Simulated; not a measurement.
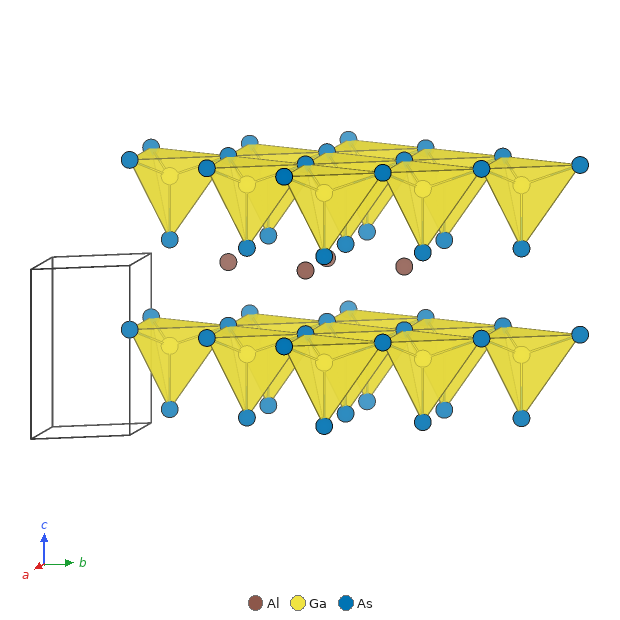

Polyhedra are drawn about Ga (bonds: As–Ga below 2.8 Å); other atoms are plain spheres.

AlGaAs2 (space group P3m1, No. 156): the geometry relaxed with the program, DFT r2SCAN, scalar-relativistic, plane waves, PAW; the starting structure was generated, so it need not be a known form of this composition.

> What figure surrounds each Ga atom, and what does it share with the other drawn polyhedra?

Ga: GaAs4 tetrahedron, sharing corners with six neighbours.

> How do these polyhedra hang together as a whole?

They form layers of corner-sharing tetrahedra parallel to (001). Their corner atoms also have Al as close neighbours (those links are not drawn).

> How far apart are the centres of linked polyhedra?

Centre to centre across a shared corner: 4.00 Å.

A run of the r2SCAN cell relaxation behind this (4 atoms in its input) needed 2.1 min (wall time) on one thread of Intel Xeon Platinum 8375C (Ice Lake), with a peak memory of 0.74 GiB. The host was shared, and the program was a development build.
